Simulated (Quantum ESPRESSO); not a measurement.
# CrSBr (Pmmn) in Quantum ESPRESSO: equation of state, part 2 of 2

Quantum ESPRESSO 7.5.

## Step 3: Single point, PBEsol, collinear spin, ferromagnetic start, 22.61 Å³/atom

pw.in

```
&CONTROL
  calculation = 'scf'
  prefix = 'pwscf'
  outdir = './tmp'
  pseudo_dir = './pseudo'
  tprnfor = .true.
  tstress = .true.
  disk_io = 'nowf'
/
&SYSTEM
  ibrav = 0
  nat = 6
  ntyp = 3
  ecutwfc = 45
  ecutrho = 360
  nbnd = 40
  occupations = 'smearing'
  smearing = 'fd'
  degauss = 0.00367493
  nspin = 2
  starting_magnetization(1) = 0
  starting_magnetization(2) = 0.2143
  starting_magnetization(3) = 0
/
&ELECTRONS
  conv_thr = 1.2d-09
  electron_maxstep = 120
  mixing_beta = 0.3
/
ATOMIC_SPECIES
Br    79.9040 br_pbesol_v1.4.uspp.F.UPF
Cr    51.9961 cr_pbesol_v1.5.uspp.F.UPF
S     32.0600 s_pbesol_v1.4.uspp.F.UPF
CELL_PARAMETERS angstrom
   3.4926062724    0.0000000000    0.0000000000
   0.0000000000    4.6912008382    0.0000000000
   0.0000000000    0.0000000000    8.2805954384
ATOMIC_POSITIONS crystal
Br     0.5000000000    0.5000000000    0.3340421400
Br     0.0000000000    0.0000000000    0.6659578600
Cr     0.0000000000    0.5000000000    0.1212566000
Cr     0.5000000000    0.0000000000    0.8787434000
S      0.0000000000    0.0000000000    0.0704985700
S      0.5000000000    0.5000000000    0.9295014300
K_POINTS automatic
8 6 3 0 0 0
```

Potentials or basis: GBRV 1.5 PBEsol.

Launch:

```sh
OMP_NUM_THREADS=1 mpirun -n 2 pw.x -nk 2 -in pw.in > pw.out
```

pw.out:

```text
This program is part of the open-source Quantum ESPRESSO suite
     for quantum simulation of materials; please cite
[... 13 lines left out ...]
     --------------------
     sticks:   dense  smooth     PW     G-vecs:    dense   smooth      PW
     Sum        1671     837    247               105633    37327    6059

     Using Slab Decomposition

     bravais-lattice index     =            0
     lattice parameter (alat)  =       6.6001  a.u.
     unit-cell volume          =     915.5706 (a.u.)^3
     number of atoms/cell      =            6
     number of atomic types    =            3
     number of electrons       =        54.00
     number of Kohn-Sham states=           40
     kinetic-energy cutoff     =      45.0000  Ry
     charge density cutoff     =     360.0000  Ry
     scf convergence threshold =      1.2E-09
     mixing beta               =       0.3000
     number of iterations used =            8  plain     mixing
     Exchange-correlation= SLA  PW   PSX  PSC
                           (   1   4  10   8   0   0   0)

     celldm(1)=   6.600069  celldm(2)=   0.000000  celldm(3)=   0.000000
     celldm(4)=   0.000000  celldm(5)=   0.000000  celldm(6)=   0.000000

     crystal axes: (cart. coord. in units of alat)
               a(1) = (   1.000000   0.000000   0.000000 )
               a(2) = (   0.000000   1.343181   0.000000 )
               a(3) = (   0.000000   0.000000   2.370893 )

     reciprocal axes: (cart. coord. in units 2 pi/alat)
               b(1) = (  1.000000  0.000000  0.000000 )
               b(2) = (  0.000000  0.744502  0.000000 )
               b(3) = (  0.000000  0.000000  0.421782 )

     PseudoPot. # 1 for Br read from file:
     br_pbesol_v1.4.uspp.F.UPF
     Pseudo is Ultrasoft + core correction, Zval =  7.0
     Generated by new atomic code, or converted to UPF format
     Using radial grid of  879 points,  6 beta functions with:
                l(1) =   0
                l(2) =   0
                l(3) =   1
                l(4) =   1
                l(5) =   2
                l(6) =   2
     Q(r) pseudized with  8 coefficients,  rinner =    1.200   1.200   1.200
                                                       1.200   1.200

     PseudoPot. # 2 for Cr read from file:
     cr_pbesol_v1.5.uspp.F.UPF
     Pseudo is Ultrasoft + core correction, Zval = 14.0
     Generated by new atomic code, or converted to UPF format
     Using radial grid of  857 points,  6 beta functions with:
                l(1) =   0
                l(2) =   0
[... 270 lines left out ...]

     Magnetic moment per site  (integrated on atomic sphere of radius R)
     atom   1 (R=0.293)  charge=  4.6607  magn=  0.0140
     atom   2 (R=0.293)  charge=  4.6607  magn=  0.0140
     atom   3 (R=0.279)  charge= 11.8189  magn=  2.6741
     atom   4 (R=0.279)  charge= 11.8189  magn=  2.6741
     atom   5 (R=0.279)  charge=  4.0172  magn= -0.0922
     atom   6 (R=0.279)  charge=  4.0172  magn= -0.0922

     End of self-consistent calculation

 ------ SPIN UP ------------

          k = 0.0000 0.0000 0.0000 (  4649 PWs)   bands (ev):

   -66.5445 -66.5429 -38.0389 -38.0260 -38.0141 -38.0045 -37.9720 -37.9660
    -9.2034  -8.8531  -7.7854  -6.0594   0.3314   0.8162   1.4509   2.1268
     2.7744   2.9659   3.0953   3.1120   3.7573   4.3863   4.4231   4.6877
     4.9185   5.0169   5.0683   5.3090   5.8478   5.9599   6.5253   6.5465
     7.9100   8.0474  10.7907  10.8206  12.6563  13.3421  13.4291  13.9487
[... 307 lines left out ...]
   -66.5427 -66.5427 -38.0330 -38.0330 -38.0062 -38.0062 -37.9883 -37.9883
    -8.5079  -8.5079  -6.4368  -6.4368  -0.3055  -0.3055   1.4968   1.4968
     2.3254   2.3254   2.3421   2.3421   2.7191   2.7191   3.8795   3.8795
     5.0017   5.0017   5.2607   5.2607   5.5457   5.5457   7.9836   7.9836
     8.4542   8.4542  12.1931  12.1931  12.8001  12.8001  14.0046  14.0046

 ------ SPIN DOWN ----------

          k = 0.0000 0.0000 0.0000 (  4649 PWs)   bands (ev):

   -63.4789 -63.4769 -35.0304 -35.0269 -35.0151 -35.0146 -34.9376 -34.9302
    -9.1423  -8.8033  -7.7617  -6.0981   0.6686   1.2528   1.8939   2.7473
     3.2741   3.3942   3.4528   3.4529   3.9033   4.7816   5.3308   5.4016
     7.0737   7.1657   7.2999   8.0997   8.1562   8.2724   8.3110   8.3839
     9.1955   9.2553  11.1254  11.2466  13.4300  13.7078  13.7758  14.3242
[... 307 lines left out ...]
   -63.4767 -63.4767 -35.0233 -35.0233 -35.0168 -35.0168 -34.9580 -34.9580
    -8.4703  -8.4703  -6.4683  -6.4683   0.0942   0.0942   1.7403   1.7403
     2.5398   2.5398   2.9922   2.9922   3.2620   3.2620   4.1304   4.1304
     7.6624   7.6624   8.1807   8.1807   8.3128   8.3128   9.6069   9.6069
     9.7505   9.7505  12.4644  12.4644  13.4173  13.4173  14.3099  14.3099

     the Fermi energy is     6.2441 ev

!    total energy              =    -480.15323849 Ry
     estimated scf accuracy    <          4.5E-10 Ry
     smearing contrib. (-TS)   =      -0.00008225 Ry
     internal energy E=F+TS    =    -480.15315623 Ry

     The total energy is F=E-TS. E is the sum of the following terms:
     one-electron contribution =    -392.79196215 Ry
     hartree contribution      =     212.45393448 Ry
     xc contribution           =    -100.79200287 Ry
     ewald contribution        =    -199.02312569 Ry

     total magnetization       =     6.00 Bohr mag/cell
     absolute magnetization    =     6.60 Bohr mag/cell

     convergence has been achieved in  14 iterations

     negative rho (up, down):  0.000E+00 6.265E-03

     Forces acting on atoms (cartesian axes, Ry/au):

     atom    1 type  1   force =     0.00000000    0.00000000    0.00364381
     atom    2 type  1   force =     0.00000000    0.00000000   -0.00364381
     atom    3 type  2   force =     0.00000000    0.00000000   -0.00245488
     atom    4 type  2   force =     0.00000000    0.00000000    0.00245488
     atom    5 type  3   force =     0.00000000    0.00000000   -0.00402287
     atom    6 type  3   force =     0.00000000    0.00000000    0.00402287

     Total force =     0.008425     Total SCF correction =     0.000046

     Computing stress (Cartesian axis) and pressure

     negative rho (up, down):  0.000E+00 6.265E-03
          total   stress  (Ry/bohr**3)                   (kbar)     P=       -1.58
  -0.00000403   0.00000000   0.00000000           -0.59        0.00        0.00
   0.00000000  -0.00004936   0.00000000            0.00       -7.26        0.00
   0.00000000   0.00000000   0.00002112            0.00        0.00        3.11

=------------------------------------------------------------------------------=
   JOB DONE.
=------------------------------------------------------------------------------=
```

It took 4.3 min on 2 MPI ranks of Arm Neoverse V1, shared host; peak memory 0.78 GiB.

Results:

```yaml
Free_energy: -6532.8176 eV
Pressure: -0.2 GPa
Largest_force: 0.103 eV/Å
Band_gap_on_the_k_mesh: 0.28 eV, direct
Net_moment: 6.00 μB per cell
Absolute_moment: 6.60 μB per cell
Site_moments: Br +0.01; Cr +2.67; S -0.09 μB
Valence_electrons_inside_the_program's_atomic_spheres: Br 4.66; Cr 11.82; S 4.02
```

Caveat: an odd mesh through Γ misses points on the zone boundary, where band edges often lie; only a ferromagnetic start was run, and an antiferromagnetic order may lie lower in energy.

## Step 4: Single point, PBEsol, collinear spin, ferromagnetic start, 23.08 Å³/atom

Edit pw.in of step 3 so:

```diff
@@ -34,5 +34,5 @@
 CELL_PARAMETERS angstrom
-   3.4926062724    0.0000000000    0.0000000000
-   0.0000000000    4.6912008382    0.0000000000
-   0.0000000000    0.0000000000    8.2805954384
+   3.5166939734    0.0000000000    0.0000000000
+   0.0000000000    4.7235549699    0.0000000000
+   0.0000000000    0.0000000000    8.3377047978
 ATOMIC_POSITIONS crystal
```

Launch:

```sh
OMP_NUM_THREADS=1 mpirun -n 2 pw.x -nk 2 -in pw.in > pw.out
```

Run time: 4.4 min. Hardware: 2 MPI ranks of Arm Neoverse V1, shared host; peak memory 0.8 GiB.

Results (log left out):

```
Free energy                                           : -6532.8025 eV
Pressure                                              : -1.6 GPa
Largest force                                         : 0.227 eV/Å
Band gap on the k mesh                                : 0.26 eV, direct
Net moment                                            : 6.00 μB per cell
Absolute moment                                       : 6.66 μB per cell
Site moments                                          : Br +0.01; Cr +2.70; S -0.10 μB
Valence electrons inside the program's atomic spheres : Br 4.70; Cr 11.83; S 4.05
```

Caveat: an odd mesh through Γ misses points on the zone boundary, where band edges often lie; only a ferromagnetic start was run, and an antiferromagnetic order may lie lower in energy.

## Step 5: Single point, PBEsol, collinear spin, ferromagnetic start, 23.55 Å³/atom

Edit pw.in of step 4 so:

```diff
@@ -34,5 +34,5 @@
 CELL_PARAMETERS angstrom
-   3.5166939734    0.0000000000    0.0000000000
-   0.0000000000    4.7235549699    0.0000000000
-   0.0000000000    0.0000000000    8.3377047978
+   3.5404561400    0.0000000000    0.0000000000
+   0.0000000000    4.7554718500    0.0000000000
+   0.0000000000    0.0000000000    8.3940423500
 ATOMIC_POSITIONS crystal
```

Launch:

```sh
OMP_NUM_THREADS=1 mpirun -n 2 pw.x -nk 2 -in pw.in > pw.out
```

It took 4.6 min on 2 MPI ranks of Arm Neoverse V1, shared host; peak memory 0.82 GiB.

Results (log left out):

```yaml
Free_energy: -6532.7638 eV
Pressure: -2.8 GPa
Largest_force: 0.342 eV/Å
Band_gap_on_the_k_mesh: 0.24 eV, direct
Net_moment: 6.00 μB per cell
Absolute_moment: 6.72 μB per cell
Site_moments: Br +0.00; Cr +2.73; S -0.11 μB
Valence_electrons_inside_the_program's_atomic_spheres: Br 4.75; Cr 11.85; S 4.08
```

Caveat: an odd mesh through Γ misses points on the zone boundary, where band edges often lie; only a ferromagnetic start was run, and an antiferromagnetic order may lie lower in energy.

## Step 6: Single point, PBEsol, collinear spin, ferromagnetic start, 24.03 Å³/atom

Edit pw.in of step 5 so:

```diff
@@ -34,5 +34,5 @@
 CELL_PARAMETERS angstrom
-   3.5404561400    0.0000000000    0.0000000000
-   0.0000000000    4.7554718500    0.0000000000
-   0.0000000000    0.0000000000    8.3940423500
+   3.5639035527    0.0000000000    0.0000000000
+   0.0000000000    4.7869659589    0.0000000000
+   0.0000000000    0.0000000000    8.4496336545
 ATOMIC_POSITIONS crystal
```

Potentials or basis: GBRV 1.5 PBEsol.

Launch:

```sh
OMP_NUM_THREADS=1 mpirun -n 2 pw.x -nk 2 -in pw.in > pw.out
```

Wall time 4.5 min (2 MPI ranks of Arm Neoverse V1, shared host); peak memory 0.84 GiB.

Results (log left out):

```
Free energy                                           : -6532.7041 eV
Pressure                                              : -4.0 GPa
Largest force                                         : 0.447 eV/Å
Band gap on the k mesh                                : 0.22 eV, direct
Net moment                                            : 6.00 μB per cell
Absolute moment                                       : 6.78 μB per cell
Site moments                                          : Br -0.00; Cr +2.75; S -0.12 μB
Valence electrons inside the program's atomic spheres : Br 4.79; Cr 11.86; S 4.11
```

Caveat: an odd mesh through Γ misses points on the zone boundary, where band edges often lie; only a ferromagnetic start was run, and an antiferromagnetic order may lie lower in energy.

## Step 7: Single point, PBEsol, collinear spin, ferromagnetic start, 24.50 Å³/atom

Edit pw.in of step 6 so:

```diff
@@ -34,5 +34,5 @@
 CELL_PARAMETERS angstrom
-   3.5639035527    0.0000000000    0.0000000000
-   0.0000000000    4.7869659589    0.0000000000
-   0.0000000000    0.0000000000    8.4496336545
+   3.5870464321    0.0000000000    0.0000000000
+   0.0000000000    4.8180510244    0.0000000000
+   0.0000000000    0.0000000000    8.5045029430
 ATOMIC_POSITIONS crystal
```

Launch:

```sh
OMP_NUM_THREADS=1 mpirun -n 2 pw.x -nk 2 -in pw.in > pw.out
```

Wall time 4.7 min (2 MPI ranks of Arm Neoverse V1, shared host); peak memory 0.84 GiB.

Results (log left out):

```
Free energy                                           : -6532.6256 eV
Pressure                                              : -5.0 GPa
Largest force                                         : 0.545 eV/Å
Band gap on the k mesh                                : 0.20 eV, direct
Net moment                                            : 6.00 μB per cell
Absolute moment                                       : 6.84 μB per cell
Site moments                                          : Br -0.01; Cr +2.78; S -0.13 μB
Valence electrons inside the program's atomic spheres : Br 4.83; Cr 11.88; S 4.14
```

Caveat: an odd mesh through Γ misses points on the zone boundary, where band edges often lie; only a ferromagnetic start was run, and an antiferromagnetic order may lie lower in energy.

## Step 8: Single point, PBEsol, collinear spin, ferromagnetic start, 24.97 Å³/atom

Edit pw.in of step 7 so:

```diff
@@ -34,5 +34,5 @@
 CELL_PARAMETERS angstrom
-   3.5870464321    0.0000000000    0.0000000000
-   0.0000000000    4.8180510244    0.0000000000
-   0.0000000000    0.0000000000    8.5045029430
+   3.6098944776    0.0000000000    0.0000000000
+   0.0000000000    4.8487400749    0.0000000000
+   0.0000000000    0.0000000000    8.5586732120
 ATOMIC_POSITIONS crystal
```

Launch:

```sh
OMP_NUM_THREADS=1 mpirun -n 2 pw.x -nk 2 -in pw.in > pw.out
```

Run time: 4.9 min. Hardware: 2 MPI ranks of Arm Neoverse V1, shared host; peak memory 0.86 GiB.

It converged, with:

| Property | Result |
| --- | --- |
| Free energy | -6532.5305 eV |
| Pressure | -5.8 GPa |
| Largest force | 0.661 eV/Å |
| Band gap on the k mesh | 0.19 eV, direct |
| Net moment | 6.00 μB per cell |
| Absolute moment | 6.91 μB per cell |
| Site moments | Br -0.01; Cr +2.81; S -0.14 μB |
| Valence electrons inside the program's atomic spheres | Br 4.87; Cr 11.89; S 4.17 |

Caveat: an odd mesh through Γ misses points on the zone boundary, where band edges often lie; only a ferromagnetic start was run, and an antiferromagnetic order may lie lower in energy.

## Step 9: Equation of state, PBEsol, collinear spin, ferromagnetic start

Potentials or basis: GBRV 1.5 PBEsol.

No new run: the results of the series are fitted here.

Results:

```yaml
Equilibrium_volume: 22.57 Å³/atom
Bulk_modulus_at_fixed_shape_and_positions: 73 GPa
Pressure_derivative_of_the_bulk_modulus: 4.6
```

Energy against volume, from the lowest point:
| volume (Å³/atom) | energy (meV/atom) |
| --- | --- |
| 22.141 | 1.90 |
| 22.612 | 0.00 |
| 23.083 | 2.52 |
| 23.554 | 8.97 |
| 24.026 | 18.93 |
| 24.497 | 32.01 |
| 24.968 | 47.86 |

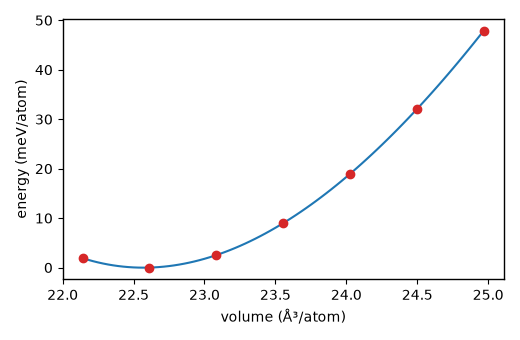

E(V) and its fit.

Caveat: the cell was scaled at fixed shape and fractional positions, which overstates the stiffness of a crystal with free parameters, most of all of layers and chains.
